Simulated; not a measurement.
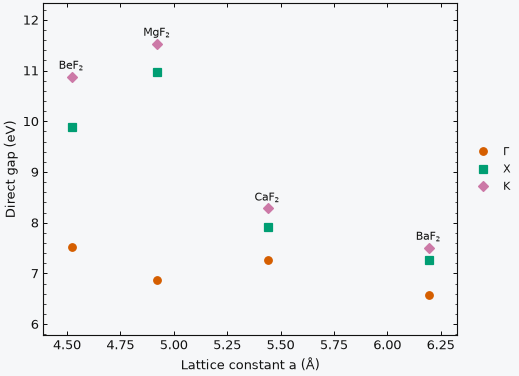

Direct gap at each named k point, for four fluorite-type crystals against the lattice constant, each in a cell relaxed with r2SCAN. All by the program with LDA, without spin-orbit coupling, no moments; potentials: built-in PAW set.

Question: How does the value at Γ change from Be to Ba?

Answer: BeF₂ 7.51, MgF₂ 6.86, CaF₂ 7.26 and BaF₂ 6.57 eV: it doesn't move in one direction down the group.

| compound | a (Å) | k mesh | Γ (eV) | X (eV) | K (eV) | smallest gap found (eV) |
| --- | --- | --- | --- | --- | --- | --- |
| BeF₂ | 4.522 | 10×10×10 | 7.51 | 9.89 | 10.88 | 6.29 |
| MgF₂ | 4.923 | 10×10×10 | 6.86 | 10.97 | 11.53 | 6.18 |
| CaF₂ | 5.439 | 8×8×8 | 7.26 | 7.92 | 8.29 | 7.00 |
| BaF₂ | 6.194 | 8×8×8 | 6.57 | 7.25 | 7.51 | 6.46 |

The PAW data sets were made with another functional. LDA, GGA and most meta-GGA functionals understate gaps. BeF₂: the cell was built by a generator and needn't be a form met in nature. The usual form of MgF2 is rutile. BaF₂: spin-orbit coupling is left out, which matters for Ba. In BeF₂, MgF₂, CaF₂ and BaF₂ the smallest gap is indirect or lies off these points.

Cost: 4 timed runs behind this (LDA single point; inputs of 3 atoms) took 0.68 to 1.9 s of wall time each, on 2 threads of Arm Neoverse V1 (where recorded). Launch command: `dft run input.yaml --threads 2 --pin off --max-ram 2211MiB --backend cpu --events-out ev --progress --plain --runs-dir out`. Some hosts were shared with other jobs. The program was a development build.
